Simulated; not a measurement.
A series of calculations on SnSe

**1. Relaxation**

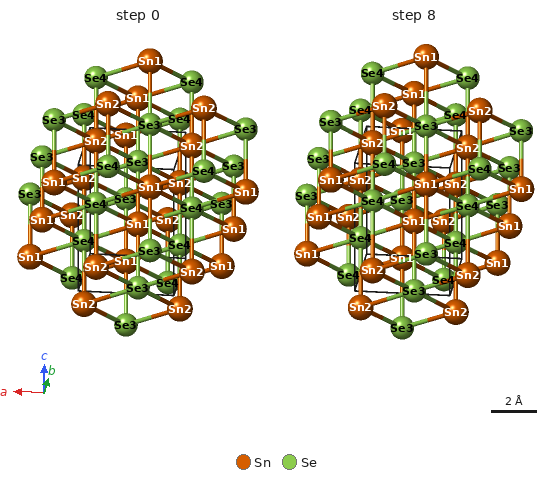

The structure of solid SnSe (set up in P4/nmm) before (left) and after (right) a relaxation, at one scale.

The picture is a ball-and-stick view of the cell of the calculation, repeated 1 × 2 × 1 with one cell outlined, seen from a free direction.

Case: volume × 1.10, shape and atoms relaxed.

The calculation used DFT PBE+D3(BJ), scalar-relativistic, plane waves, PAW. Set-up: plane-wave cutoff 420 eV; k-point mesh 6 × 6 × 6; occupations gaussian; smearing width 0.02 eV; no spin polarisation; cell relaxed at fixed volume; force threshold 0.01 eV/Å; at most 30 steps.

Describe what moved and what it gained.

Answer. Over 5 accepted moves (8 points after the start) the energy falls by 4.4 meV per atom. The largest force component goes from 0.019 to 0.0036 eV/Å. Pressure: −3.67 GPa at the start and −2.62 GPa at the end. The line search rejected the trial steps at points 4, 5 of the run, counted from 0. At 1 point the geometry stayed and the basis and grid were re-selected for the new cell (energy shift of less than 0.05 meV per atom at most each time). The largest moves relative to the cell, 0.14 Å, are those of Sn1 and Sn2. Sn1 goes along +c. By element the largest moves are Sn 0.14 Å, Se 0.12 Å. The drawn cell changes at constant volume: a = b 4.358 → 4.330 Å (−0.6 %), c 6.163 → 6.244 Å (+1.3 %). Some distances before and after: Sn1–Se3 3.101 → 3.398 Å, Sn1–Se3 (another image) 3.062 → 2.846 Å, Sn1–Se4 3.082 → 3.062 Å. The space group stays P4/nmm (No. 129).

**2. Relaxation**

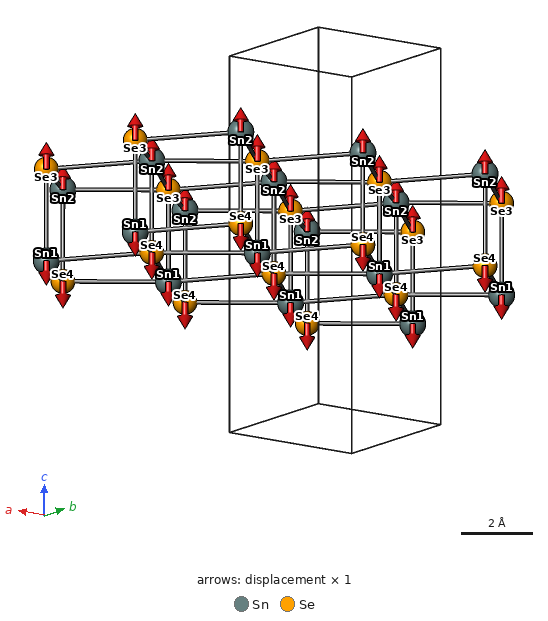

This is a relaxation of crystalline SnSe (set up in P4/nmm). The starting structure is drawn; red arrows show the displacements (the part carried along by the change of the cell is left out), at their true length.

A ball-and-stick model of the cell of the calculation, repeated 2 × 1 × 1 with one cell outlined, seen from a free direction.

These are results of DFT PBE+D3(BJ), scalar-relativistic, plane waves, PAW, not measurements.

The input:
```yaml
crystal:
  lattice:
    - [4.2853274191, 0.0, 0.0]
    - [0.0, 4.2853274191, 0.0]
    - [0.0, 0.0, 10.99069213]
  atoms:
    - { symbol: Sn, position: [0.5, 0.0, 0.37222911] }
    - { symbol: Sn, position: [0.0, 0.5, 0.62777089] }
    - { symbol: Se, position: [0.5, 0.0, 0.61603949] }
    - { symbol: Se, position: [0.0, 0.5, 0.38396051] }
basis:
  ecutwfc: 420
kpoints:
  mp_grid: { grid: [6, 6, 4] }
hamiltonian:
  xc: pbe
  dispersion: d3bj
scf:
  occupations: { method: gaussian, width: 0.02 }
output:
  forces: true
  stress: true
  eigenvalues: true
  write_density: true
  write_potential: true
  elf: true
  volumetric_format: npy
relax:
  adjacent_minimum: "off"
  f_tol: 0.005
  max_steps: 80
  cell: { stress_tol: 0.05 }
```

Run as
```bash
dft run input.yaml --threads 1 --pin off --max-ram 2560MiB --backend cpu --events-out ev --progress --plain --runs-dir out
```

Question: What did the optimiser do to the structure, and how much energy did it gain?

Answer: The energy falls by 160 meV per atom in 17 accepted moves (19 points after the start). Largest force component: 0.18 eV/Å at the start, 0.0014 eV/Å at the end. Pressure: 0.08 GPa at the start and −0.01 GPa at the end. The line search rejected the trial step at point 14 of the run, counted from 0. At 1 point the geometry stayed and the basis and grid were re-selected for the new cell (energy shift of 0.6 meV per atom at most each time). The largest moves relative to the cell, 0.80 Å, are those of Se3 and Se4. Se3 goes along +c. Largest moves by element: Se 0.80 Å, Sn 0.73 Å. The volume changes by −47.4 %, with a = b 4.285 → 4.213 Å (−1.7 %), c 10.991 → 5.986 Å (−45.5 %). Some distances before and after: Sn1–Se3 8.311 → 2.995 Å, Sn1–Se3 (another image) 2.680 → 2.992 Å, Sn1–Se4 3.033 → 2.979 Å. New near contacts form: Sn1–Se3 (8.31 → 2.99 Å), Sn2–Se4 (8.31 → 2.99 Å). Bond angles that change, for instance: Sn2–Se3–Sn2 175.1° → 180.0°, Se4–Sn1–Se4 175.1° → 180.0°, Sn1–Se3–Sn2 92.4° → 90.0°. The space group (tolerance 0.01 Å) goes from P4/nmm (No. 129) to I4/mmm (No. 139). The run took 4.7 min on 1 thread of Arm Neoverse V1, on a shared host, peak memory 0.53 GiB.

**3. A change**

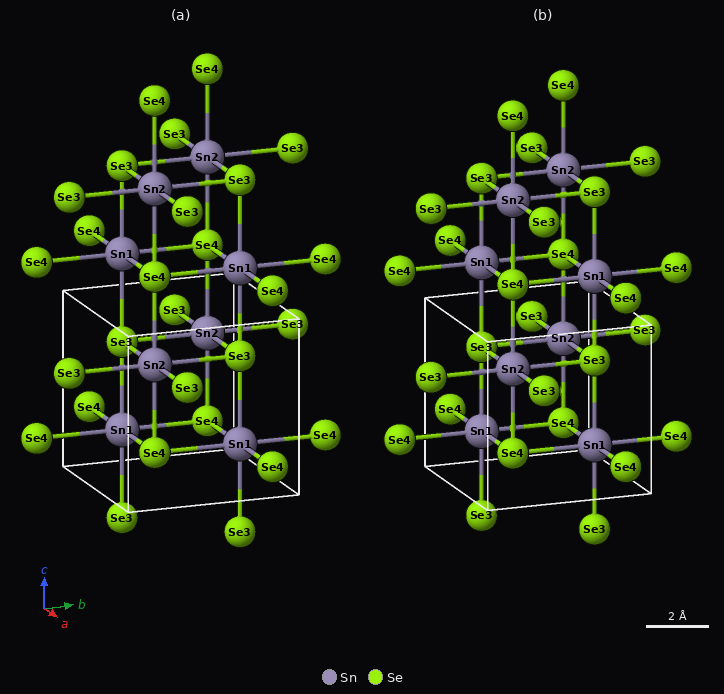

Left: crystalline SnSe. Right: the same structure after one change, at the same scale. A ball-and-stick model of the conventional cell (2 times the calculation's cell), repeated 1 × 1 × 2 with one cell outlined, seen slightly off an axis. Lengths and directions refer to the drawn axes.

Theory: DFT PBE+D3(BJ), scalar-relativistic, plane waves, PAW. Set-up: plane-wave cutoff 420 eV; k-point mesh 6 × 6 × 6; occupations gaussian; smearing width 0.02 eV; no spin polarisation.

**What distinguishes the right structure from the left one?**

The volume is changed by −12.0 %. The atoms are relaxed in that cell.

**What does the change do?**

The volume changes by −12.0 %, with a = b = c 5.971 → 5.722 Å (−4.2 %). The atoms keep their places relative to the cell (all moves are under 0.005 Å). Among the bonded contacts that change: Se–Sn 2.985 → 2.860 Å. It costs 80.1 meV per atom. Pressure: 0.0 GPa before, 9.0 GPa after.
